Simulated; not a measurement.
A series of calculations on SnS2

### Relaxation

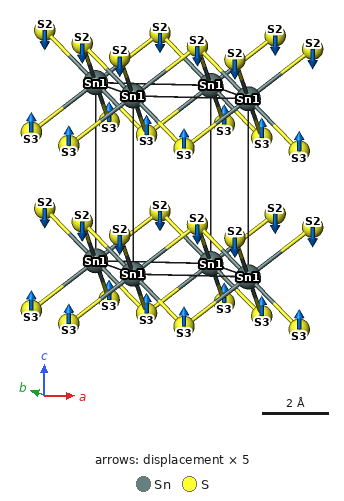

This is a relaxation of solid SnS$_{2}$ (set up in P-3m1). The starting structure is drawn; blue arrows show the displacements (the part carried along by the change of the cell is left out), 5 times their true length.

Style: ball-and-stick. Shown: the cell of the calculation, slightly off an axis.

Level of theory: DFT PBEsol, scalar-relativistic, plane waves, PAW. Set-up: plane-wave cutoff 420 eV; k-point mesh 12 × 12 × 6; occupations gaussian; smearing width 0.02 eV; no spin polarisation; cell and atoms relaxed; force threshold 0.005 eV/Å; at most 80 steps.

Question: What happened in the run?

Answer: The largest moves relative to the cell, 0.13 Å, are those of S2 and S3. S2 goes along −c. Sn stays in place. The volume changes by +13.6 %, with a = b 3.598 → 3.651 Å (+1.5 %), c 5.494 → 6.059 Å (+10.3 %). Among the contacts that change: Sn1–S2 2.533 → 2.572 Å. The space group stays P-3m1 (No. 164). Over 7 accepted moves (9 points after the start) the energy falls by 28.9 meV per atom. The largest force component goes from 0.35 to 0.00037 eV/Å. Pressure: 5.57 GPa at the start and 0.00 GPa at the end. The SCF was repeated twice at an unchanged geometry on a basis and grid sized afresh for the cell, which shifted the energy by 1.2 meV per atom at most.

Limits of the set-up: without a dispersion correction the spacing of layers or molecules that only dispersion holds together is unreliable.

### Relaxation

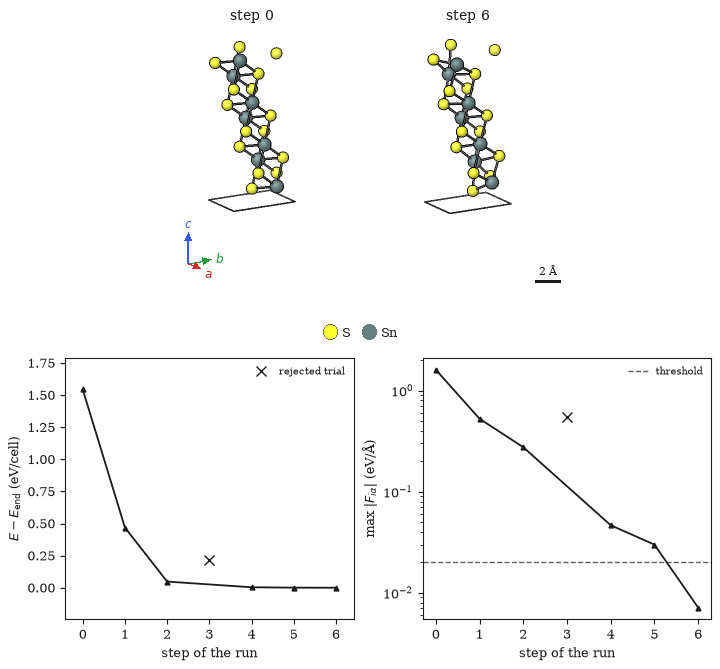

First and last geometry of a relaxation of a slab of composition SnS2 (cut from the P-3m1 phase), with the history of the run. Style: ball-and-stick. Shown: the cell of the calculation, outlined in the plane, without the vacuum (origin shifted), slightly off an axis.

Case: (1 1 1) slab, atoms relaxed. The slab is the (1 1 1) face of SnS2.

All numbers below come from an electronic-structure code, DFT PBEsol, scalar-relativistic, plane waves, PAW.

The input:
```yaml
crystal:
  lattice:
    - [6.3242618826, 0.0, 0.0]
    - [-3.1621309413, 6.3279951017, 0.0]
    - [0.0, 0.0, 26.3385551397]
  atoms:
    - { symbol: S, position: [0.0135507999, 0.6937682665, 0.2847536609] }
    - { symbol: Sn, position: [0.4583824816, 0.9167649631, 0.3008971239] }
    - { symbol: S, position: [0.9032141633, 0.1397616598, 0.3170405869] }
    - { symbol: S, position: [0.4719332815, 0.6105332296, 0.3511212863] }
    - { symbol: Sn, position: [0.9167649631, 0.8335299263, 0.3672647493] }
    - { symbol: S, position: [0.3615966448, 0.056526623, 0.3834082122] }
    - { symbol: S, position: [0.930315763, 0.5272981928, 0.4174889117] }
    - { symbol: Sn, position: [0.3751474447, 0.7502948894, 0.4336323746] }
    - { symbol: S, position: [0.8199791264, 0.9732915861, 0.4497758376] }
    - { symbol: S, position: [0.3886982446, 0.4440631559, 0.483856537] }
    - { symbol: Sn, position: [0.8335299263, 0.6670598526, 0.5] }
    - { symbol: S, position: [0.278361608, 0.8900565493, 0.516143463] }
    - { symbol: S, position: [0.8470807262, 0.3608281191, 0.5502241624] }
    - { symbol: Sn, position: [0.2919124079, 0.5838248157, 0.5663676254] }
    - { symbol: S, position: [0.7367440896, 0.8068215124, 0.5825110883] }
    - { symbol: S, position: [0.3054632078, 0.2775930822, 0.6165917878] }
    - { symbol: Sn, position: [0.7502948894, 0.5005897789, 0.6327352507] }
    - { symbol: S, position: [0.1951265711, 0.7235864756, 0.6488787137] }
    - { symbol: S, position: [0.7638456893, 0.1943580453, 0.6829594131] }
    - { symbol: Sn, position: [0.208677371, 0.417354742, 0.6991028761] }
    - { symbol: S, position: [0.6535090527, 0.6403514387, 0.7152463391] }
basis:
  ecutwfc: 420
kpoints:
  mp_grid: { grid: [5, 4, 1] }
hamiltonian:
  xc: pbesol
scf:
  occupations: { method: gaussian, width: 0.05 }
output:
  forces: true
  eigenvalues: true
  write_density: true
  write_potential: true
  elf: true
  volumetric_format: npy
relax:
  adjacent_minimum: "off"
  f_tol: 0.02
  max_steps: 60
efield:
  axis: 3
  dipole_correction: true
  ramp_width: 0.04
```

Run as
```bash
dft run input.yaml --threads 2 --pin off --max-ram 5120MiB --backend cpu --events-out ev --progress --plain --runs-dir out
```

### What do the curves and the structures tell?

It converged. Over 5 accepted moves (6 points after the start) the energy falls by 1.544 eV per cell of the calculation. The largest force component goes from 1.6 to 0.0071 eV/Å. The line search rejected the trial step at point 3 of the run, counted from 0. The largest moves, 0.43 Å, are those of S1 and S21. S1 goes at 67° to the normal (−c side). By element the largest moves are S 0.43 Å, Sn 0.34 Å. The cell stays as it was. Some distances before and after: S1–Sn2 2.572 → 2.354 Å, S19–Sn20 2.572 → 2.355 Å, S18–Sn20 2.572 → 2.475 Å, S16–Sn20 2.572 → 2.475 Å. Among the angles between lasting bonds that change: S1–Sn2–S3 180.0° → 151.0°, S4–Sn2–S6 89.6° → 101.5°, S1–Sn2–S4 90.4° → 102.0°. Cost: 7.4 min on 2 threads of Intel(R) Xeon(R) 6975P-C (Granite Rapids), with other jobs on the host, peak memory 2.1 GiB.

### A change

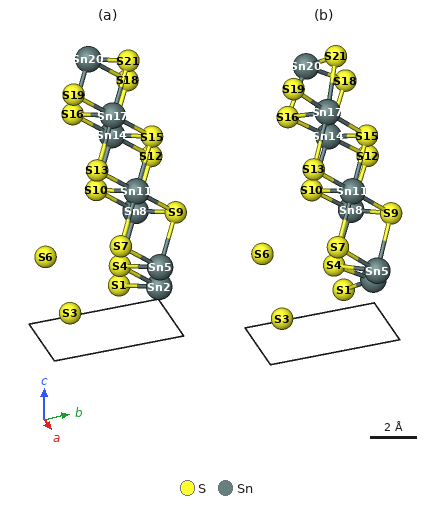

Left: a (1 1 1) slab of SnS2 as cut from the relaxed bulk. Right: the same structure after one change, at the same scale. A ball-and-stick model of the cell of the calculation, outlined in the plane, without the vacuum, seen slightly off an axis.

Theory: DFT PBEsol, scalar-relativistic, plane waves, PAW. Settings: plane-wave cutoff 420 eV; occupations gaussian; no spin polarisation. The k-mesh is chosen for each cell (12×12×6, 5×4×1). Smearing widths differ between the runs.

The atoms of the slab are relaxed at the bulk's in-plane cell.

**What does the change do?**

The surface energy (mean of the two faces) falls from 0.84 to 0.54 J/m². The top spacing, between the S and Sn planes, goes from 0.43 to 0.93 Å (+118.0 %), the bottom one (S to Sn) from 0.43 to 0.93 Å (+118.0 %). The cell stays as it was. The largest moves relative to the layer's centre, 0.43 Å, are those of S1 and S21. S1 goes at 67° to the normal (−c side). Largest moves by element: S 0.43 Å, Sn 0.34 Å. Some distances before and after: S–Sn 2.572 → 2.354 to 2.648 Å.

Limits of the set-up: without a dispersion correction the spacing of layers or molecules that only dispersion holds together is unreliable.
